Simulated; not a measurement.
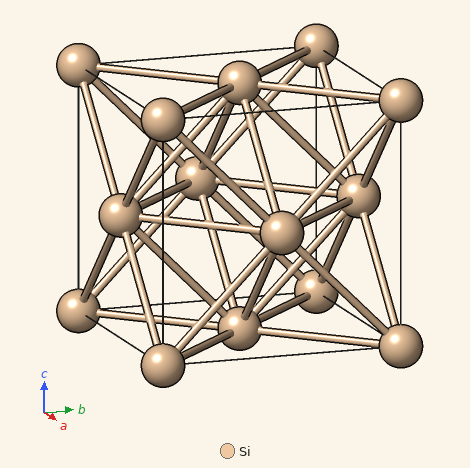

Ball-and-stick representation of a periodic structure, projected slightly off an axis. The edges of the conventional unit cell are marked.

The lattice constants are a = 3.801 Å, b = 3.801 Å, c = 3.801 Å, α = 90.00°, β = 90.00°, γ = 90.00°.

The composition is Si.

What lattice type does the structure have?

Face-centred cubic.

What is the Hermann-Mauguin symbol of the space group?

Fm-3m (No. 225), with Si on 4a.

In how many dimensions do the bonds extend?

The bonds build a three-dimensional framework.

The structure was taken from a structure listed in the Materials Project. The structure drawn was relaxed with DFT PBE+D3(BJ), scalar-relativistic, plane waves, PAW.

Time and hardware: a run of the PBE+D3(BJ) cell relaxation behind this took 5.2 s of wall time on 2 threads of Intel Xeon at 2.7 GHz, with a peak memory of 0.33 GiB. The host was shared, so the time is rough. The program was a development build.
